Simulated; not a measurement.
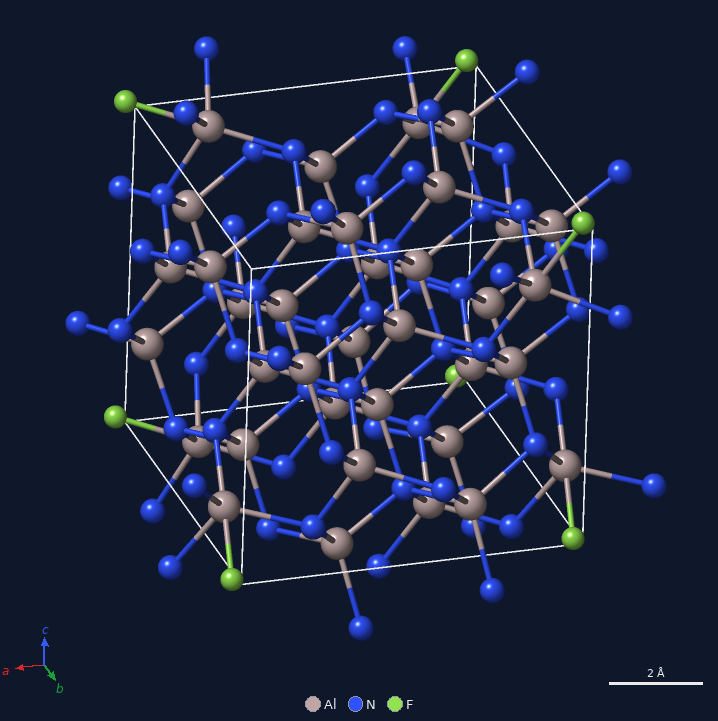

The figure gives a ball-and-stick picture of the atoms, viewed from a general direction. The edges of the simulation cell are marked. Some neighbours outside the box are added.

Formula: Al$_{24}$N$_{24}$F. Space group R3 (No. 146), lattice rhombohedral (trigonal R). The cell comprises 1 formula unit: 24 Al, 24 N, 1 F. N bonds to four Al in a distorted tetrahedral arrangement at about 1.8 to 2.0 Å. Each F atom is coordinated by three Al in a trigonal pyramidal arrangement at about 1.9 Å. Within bonding distance, the neighbour counts come to Al 4 to 5 (mean 4.1). The bonds build a three-dimensional framework.

The starting point was a structure listed in the Materials Project, repeated into a supercell with a point defect put in. The atoms were relaxed in a fixed cell with DFT PBE, scalar-relativistic, plane waves, PAW.

Timing: the PBE relaxation behind this (49 atoms in its input) took 26 s on 4 threads of Arm Neoverse V2, with a peak memory of 1.7 GiB. The host was shared, so the time is rough. The program was a development build.
